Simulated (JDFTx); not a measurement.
```yaml
crystal:
  lattice:
    - [4.30963, 0.00000, 0.00000]
    - [-2.15481, 3.73224, 0.00000]
    - [0.00000, 0.00000, 6.80777]
  atoms:
    - { symbol: Bi, position: [0.00000, 0.00000, 0.00615] }
    - { symbol: Te, position: [0.33333, 0.66667, 0.26093] }
    - { symbol: Br, position: [0.66667, 0.33333, 0.73292] }
```

Space group P3m1; a cell that goes back to a database of computed crystals (as listed there, or changed since), not necessarily the ambient phase; computed pressure about −2 GPa in this cell.

Level of theory: Kohn-Sham DFT of a periodic cell, LDA, PseudoDojo-SR-LDA-0.4.1-standard in JDFTx.

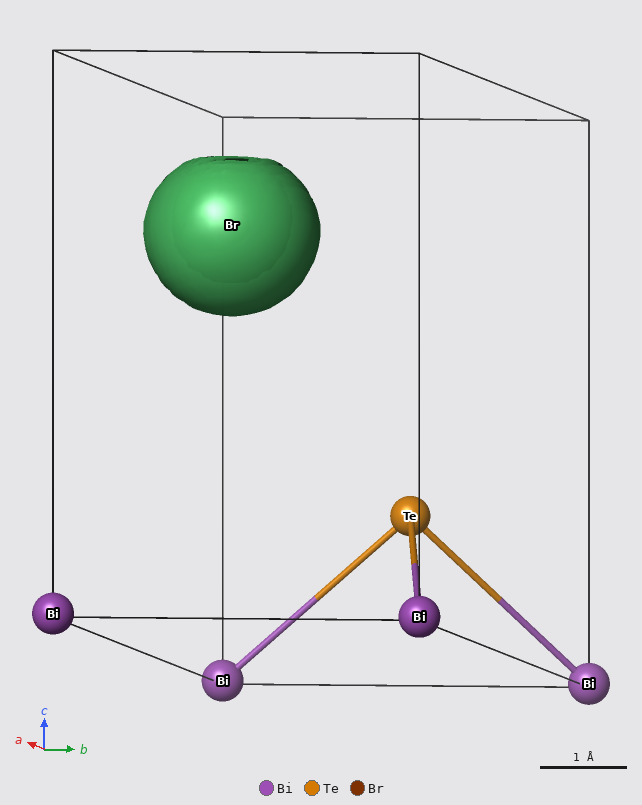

BiTeBr. Isosurface of the ELF at 0.85 (green), seen at an oblique angle. Core shells and regions of very low density are left out. Sticks mark near contacts.

Q: What do the ELF domains correspond to?

A: The surface consists of one region wrapped around Br (its valence shell), counted in one cell of 3 atoms. Any copies at cell faces, edges or corners count once. Profiles from the grid: Bi–Te (3.03 Å): the ELF peaks at about 0.65 in the valence shell of Te, 1.3 Å from its nucleus, and is about 0.55 at the midpoint. Bi–Br (3.11 Å): the ELF is about 0.25 at the midpoint.

A run of the LDA single point behind this (3 atoms in its input) needed 3 min (wall time) on one thread of Arm Neoverse V1. Command: `jdftx -c 1 -i BiTeBr.in -o BiTeBr.out`. The host was shared, so the time is rough.
